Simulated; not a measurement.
System: Mn₃PdN.

```cif
data_structure
_symmetry_space_group_name_H-M 'P 1'
_symmetry_Int_Tables_number 1
_cell_length_a 3.9292
_cell_length_b 3.9292
_cell_length_c 3.9292
_cell_angle_alpha 90.000
_cell_angle_beta 90.000
_cell_angle_gamma 90.000
_cell_volume 60.66
loop_
_atom_site_label
_atom_site_type_symbol
_atom_site_fract_x
_atom_site_fract_y
_atom_site_fract_z
_atom_site_occupancy
Mn1 Mn 0.00000 0.50000 0.50000 1
Mn2 Mn 0.50000 0.00000 0.50000 1
Mn3 Mn 0.50000 0.50000 0.00000 1
Pd1 Pd 0.00000 0.00000 0.00000 1
N1 N 0.50000 0.50000 0.50000 1
```

Space group Pm-3m; spin-polarised.

All numbers below come from DFT PBE, scalar-relativistic, plane waves, PAW.

Predict the valence pseudo-density, electron localisation function and spin density between the atoms.

Answer. Mn–N (1.96 Å): ρ is about 0.7 e/Å³ halfway; the ELF peaks at about 0.80 in the valence shell of N, 0.6 Å from its nucleus, and is about 0.25 at the midpoint (no shared electron pair shows on this line).
Mn–Pd (2.78 Å): ρ is about 0.27 e/Å³ halfway; the ELF is about 0.25 at the midpoint: no localised pair shows between them.
The largest spin moments sit on Mn: +2.7 μB (×3) in one cell of 5 atoms, with smaller moments on Pd (up to +0.39 μB) and N (up to −0.10 μB): parallel moments (a ferromagnetic arrangement) in this solution. The cell of the calculation (5 atoms) carries 9.4 μB of net spin moment.

Does the calculation give a band gap?

Answer. It has no gap at the Fermi level in this calculation; for some compounds with open d or f shells that is a failure of the functional, or of the magnetic order tried, and not a property.

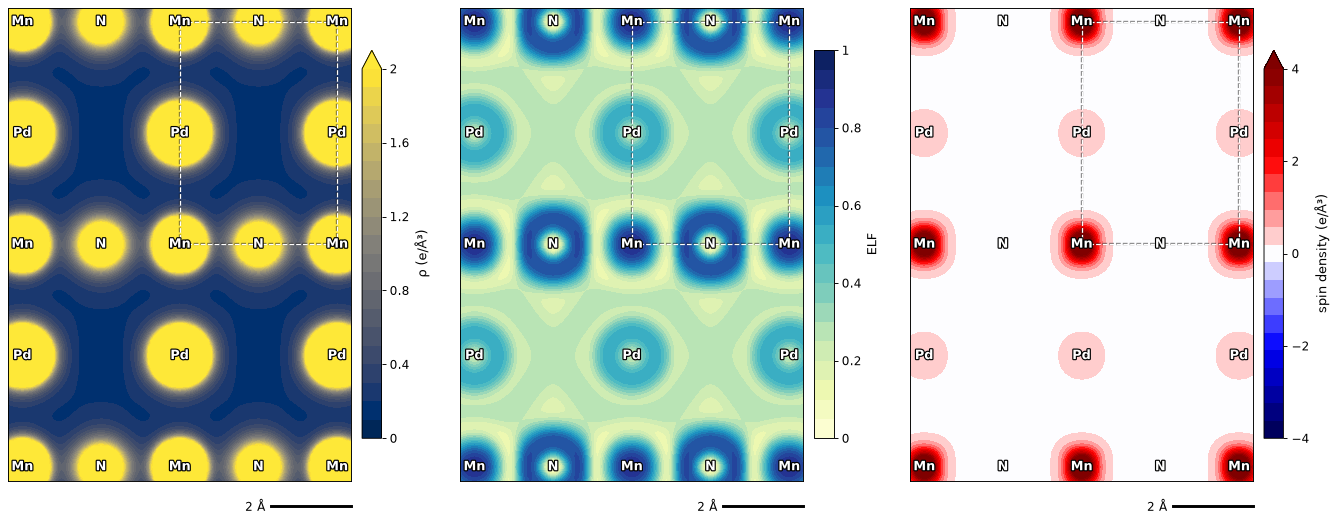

Computed valence pseudo-density, electron localisation function and spin density on the (101) plane of the conventional cell, in this order. 

Timing: the PBE cell relaxation behind this (5 atoms in its input) needed 2.9 min on one thread of Arm Neoverse V1, with a peak memory of 0.52 GiB. Launch command: `dft run input.yaml --threads 1 --pin off --max-ram 2560MiB --backend cpu --events-out ev --progress --plain --runs-dir out`. The host was shared, and the program was a development build.
